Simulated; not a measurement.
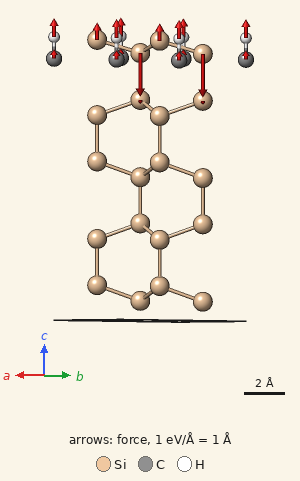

Starting geometry of a slab of composition Si$_{10}$HC (cut from the P6_3/mmc phase) with the computed forces as red arrows. A ball-and-stick model of the 1 × 2 repeat of the cell, outlined in the plane, without the vacuum, seen from a free direction.

Case: CH put at a hollow Si-Si site. The slab is the (0 0 1) face of Si with CH on it. 5 atoms are held fixed.

Method: DFT PBEsol, scalar-relativistic, plane waves, PAW.

The input:
```yaml
crystal:
  lattice:
    - [3.8248883545, 0.0, 0.0]
    - [-1.9124441773, 3.3124504817, 0.0]
    - [0.0, 0.0, 33.545432599]
  atoms:
    - { symbol: Si, position: [0.3333333333, 0.6666666667, 0.2533876996] }
    - { symbol: Si, position: [0.6666666667, 0.3333333333, 0.2771414802] }
    - { symbol: Si, position: [0.6666666667, 0.3333333333, 0.3476524086] }
    - { symbol: Si, position: [0.3333333333, 0.6666666667, 0.371406189] }
    - { symbol: Si, position: [0.3333333333, 0.6666666667, 0.4419171174] }
    - { symbol: Si, position: [0.6666666667, 0.3333333333, 0.4657891345] }
    - { symbol: Si, position: [0.6666666667, 0.3333333333, 0.5364842437] }
    - { symbol: Si, position: [0.3333333333, 0.6666666667, 0.5597071144] }
    - { symbol: Si, position: [0.3333333333, 0.6666666667, 0.6312800744] }
    - { symbol: Si, position: [0.6666666667, 0.3333333333, 0.651191461] }
    - { symbol: C, position: [0.0, 0.0, 0.6225735561], spin: 1.0 }
    - { symbol: H, position: [0.0, 0.0, 0.6553649055] }
basis:
  ecutwfc: 420
kpoints:
  mp_grid: { grid: [9, 9, 1] }
hamiltonian:
  xc: pbesol
scf:
  occupations: { method: gaussian, width: 0.05 }
output:
  forces: true
  eigenvalues: true
  populations: true
  write_density: true
  write_potential: true
  elf: true
  volumetric_format: npy
magnetization:
  spin_polarized: true
relax:
  adjacent_minimum: "off"
  f_tol: 0.03
  max_steps: 70
  constraints: [{ sites: [0, 1, 2, 3, 4] }]
efield:
  axis: 3
  dipole_correction: true
  ramp_width: 0.04
```

Command:
```bash
dft run input.yaml --threads 1 --pin off --max-ram 2560MiB --backend cpu --events-out ev --progress --plain --runs-dir out
```

**What follows when this structure is relaxed?**

It isn't relaxed: the largest force vector, on Si9, is 2.24 eV/Å. The final displacements follow the starting forces only in part (cosine between the two patterns 0.56). The largest move is that of H12, 0.62 Å along the normal (+c). By element the largest moves are H 0.62 Å, C 0.60 Å, Si 0.47 Å. The lattice vectors keep their values. Some distances before and after: Si9–Si10 2.307 → 2.516 Å, Si8–Si9 2.401 → 2.334 Å, C11–H12 1.100 → 1.130 Å. Among the angles between lasting bonds that change: Si10–Si9–Si10 112.0° → 98.9°, Si8–Si9–Si10 106.8° → 118.6°. After 6 geometry steps the energy has fallen by 1.040 eV per cell of the calculation. Largest force component left free by the constraints: 2.2 eV/Å at the start, 0.0019 eV/Å at the end.

Limits of the set-up: the periodic images lie only 3.8 Å apart, so the values are limited by the cell's size.

The PBEsol relaxation behind this (12 atoms in its input) took 7.6 min (wall time) on one thread of Arm Neoverse V2, with a peak memory of 0.77 GiB. The host was shared with other jobs. The program was a development build.
